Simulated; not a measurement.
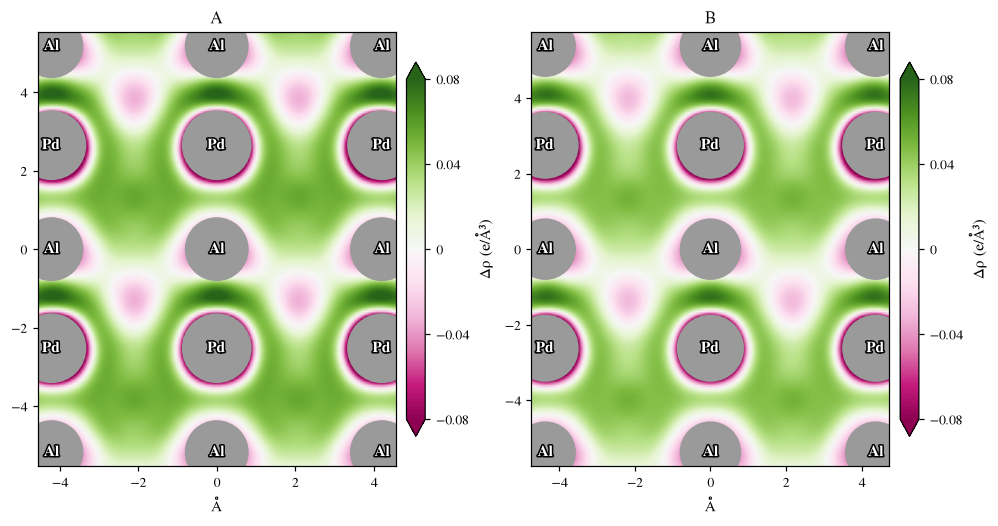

Al$_{3}$Pd$_{2}$: deformation density on the (010) plane of the conventional cell at two volumes, with the same fractional coordinates and one colour scale. Grey discs cover the cores.

Space group P-3m1. The cell comes from a database of computed structures, not from a measurement.

All numbers below come from an electronic-structure code, DFT PBE, scalar-relativistic, plane waves, PAW.

Q: Which panel is the larger cell, by how much, and what changes?

A: B is the larger cell: B has 112 % of the volume of A.
From A to B, Al–Pd goes from 2.52 to 2.62 Å, and Δρ at its midpoint from +0.08 to +0.07 e/Å³.
The pressure is 3.1 GPa in A and −9.4 GPa in B.
The rearranged charge is 0.31 e an atom in A and 0.31 e in B.

Cost: of two timed runs behind this (inputs of 5 atoms), the shorter needed 54 s of wall time and the longer 60 s, on 2 threads of Arm Neoverse N1. The hosts were shared with other jobs. The program was a development build.
